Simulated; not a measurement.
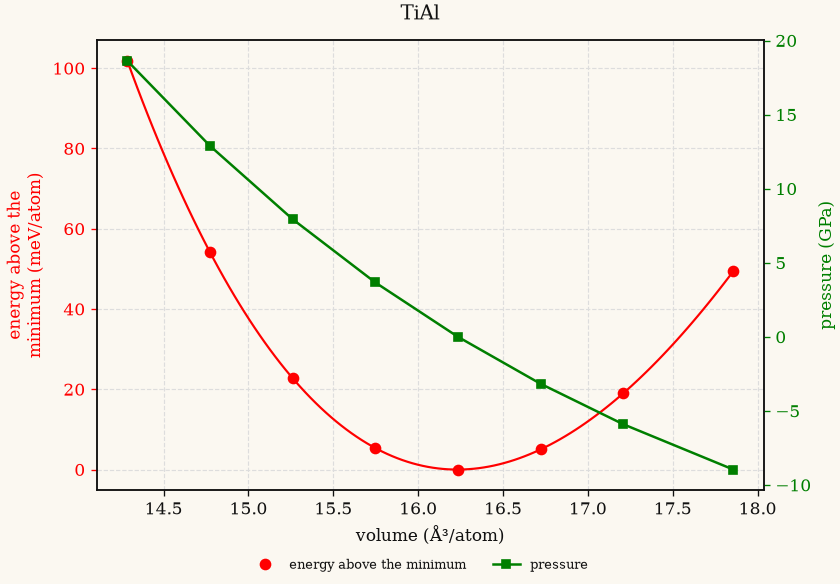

Plotted: energy above the minimum and pressure against volume for TiAl, space group P4/mmm (No. 123).

The given structure:
```cif
data_structure
_symmetry_space_group_name_H-M 'P 1'
_symmetry_Int_Tables_number 1
_cell_length_a 2.8221
_cell_length_b 2.8221
_cell_length_c 4.0768
_cell_angle_alpha 90.000
_cell_angle_beta 90.000
_cell_angle_gamma 90.000
_cell_volume 32.47
loop_
_atom_site_label
_atom_site_type_symbol
_atom_site_fract_x
_atom_site_fract_y
_atom_site_fract_z
_atom_site_occupancy
Ti1 Ti 0.00000 0.00000 0.00000 1
Al1 Al 0.50000 0.50000 0.50000 1
```

How it was computed, with an electronic-structure code: third-order Birch-Murnaghan fit to density functional energies at scaled volumes of the given relaxed cell, shape and atoms relaxed at each volume (as far as symmetry leaves them free); energies count from the fitted minimum; plane waves with PAW datasets, Γ-centred k mesh. Level: PBE, no spin polarisation.

- wave cutoff: 420 eV
- k mesh: 14×14×10
- occupations: Gaussian
- smearing width: 0.1 eV

> How stiff is the solid, and where is its volume at rest?

A third-order Birch–Murnaghan fit gives V0 = 16.23 Å³/atom, B0 = 114 GPa and B′ = 3.9.

> How does the pressure vary with volume?

It falls from 18.63 GPa at volume 14.286 Å³/atom to −8.96 GPa at 17.857 Å³/atom, and changes sign near 16.23 Å³/atom.

> Is there a gap?

No, the levels on the k mesh show a metal at every point.

Wall time of the runs with 2 atoms in the input, where recorded: PBE fixed-volume relaxation (7 runs), 4.3 to 5.1 s each; PBE cell relaxation, 11 s. They ran on one thread of AMD EPYC 9R45 (Zen 5). Launch command: `dft run input.yaml --threads 1 --pin off --max-ram 2560MiB --backend cpu --events-out ev --progress --plain --runs-dir out`. The times give a sense of scale, and aren't a controlled comparison. The hosts were shared, and the program was a development build.
